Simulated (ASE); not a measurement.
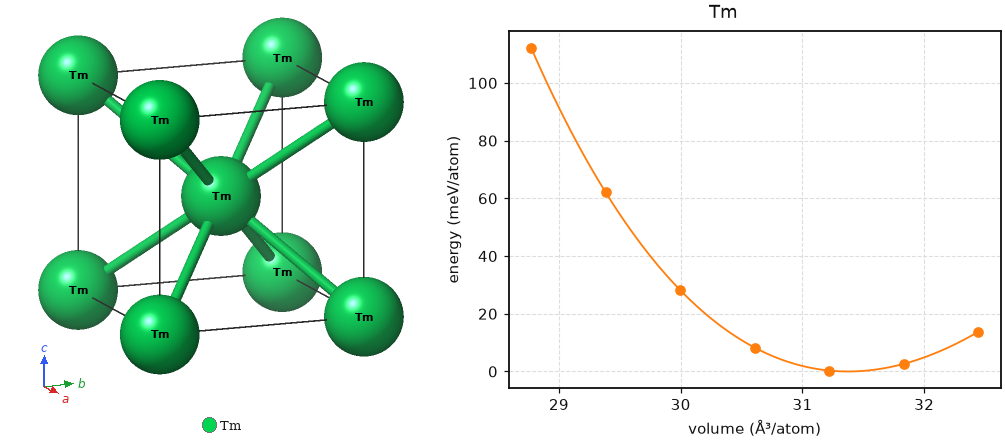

Caption: Energy against volume for Tm, space group Im-3m (No. 229). The conventional cell is drawn beside the plot.

A third-order Birch–Murnaghan fit gives V0 = 31.38 Å³/atom, B0 = 132 GPa. The energy is 112 meV/atom at volume 28.77 Å³/atom and 14 meV/atom at 32.44 Å³/atom; the lowest computed point is at volume 31.22 Å³/atom (0 meV/atom), in a single well.

Calculation (ASE ASE 3.29.0): interatomic potential or force field; energies at scaled volumes of the given cell, shape and fractions fixed unless a setting frees them, counted from the fit's minimum, third-order Birch-Murnaghan fit.

- method: Morse
- potentials: Morse

Cell as given: a = 3.413 Å, b = 3.413 Å, c = 3.413 Å, α = 109.47°, β = 109.47°, γ = 109.47°; 1 atom.

Caveats: pair parameters drawn not fitted.

Run time: a run of the ASE calculation behind this needed 0.74 s on one thread of Intel Xeon Platinum 8488C (Sapphire Rapids). The host was shared with other jobs.
